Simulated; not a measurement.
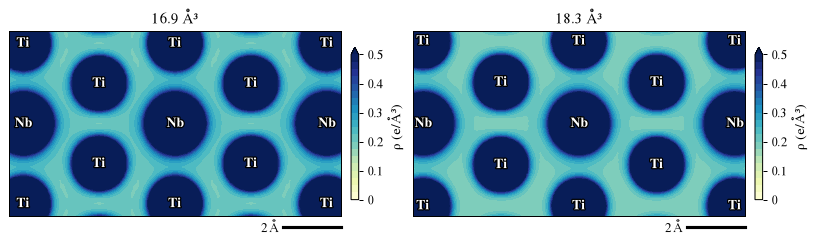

Ti3Nb. The valence pseudo-density of cells scaled evenly to different volumes (given per atom above each panel), on the (110) plane of each (indices in the axes of the cell below), at one length scale and on one colour scale.

A structure from a database of computed crystals, not necessarily the ambient phase.

Theory: Kohn-Sham DFT of a periodic cell, r2SCAN, built-in PAW.

The density is the valence pseudo-density of a PAW calculation; it isn't the true density close to the nuclei.

The largest cell:

```
Nb Ti
1.0
    -2.00359    2.00359    4.55062
     2.00359   -2.00359    4.55062
     2.00359    2.00359   -4.55062
Nb Ti
1 3
Direct
  0.00000 0.00000 0.00000
  0.50000 0.50000 0.00000
  0.25000 0.75000 0.50000
  0.75000 0.25000 0.50000
```

| volume (Å³/atom) | Ti–Ti contact in the plane (Å) | ρ at its midpoint (e/Å³) | pressure (GPa) | 
| --- | --- | --- | --- |
| 16.86 | 2.759 | 0.199 | 4.6 | 
| 17.57 | 2.797 | ? | ? | 
| 18.27 | 2.834 | 0.181 | −5.3 | 

Estimate the missing row, and compare with the calculation.

Over the known rows ln ρ falls by 1.26 per Å of Ti–Ti distance (the line through the two), which gives 0.190 e/Å³ at 2.797 Å; the calculation gives 0.189 e/Å³. For the pressure, a straight line in volume between the neighbouring rows gives −0.4 GPa; the calculation gives −0.8, lower because pressure rises ever faster on compression.

Cost: 3 timed runs behind this (r2SCAN single point; inputs of 4 atoms) needed 16 to 17 s of wall time each, on 2 threads of Arm Neoverse V2. Launch command: `dft run input.yaml --threads 2 --pin off --max-ram 5632MiB --backend cpu --events-out ev --progress --plain --runs-dir out`. The hosts were shared, and the program was a development build.
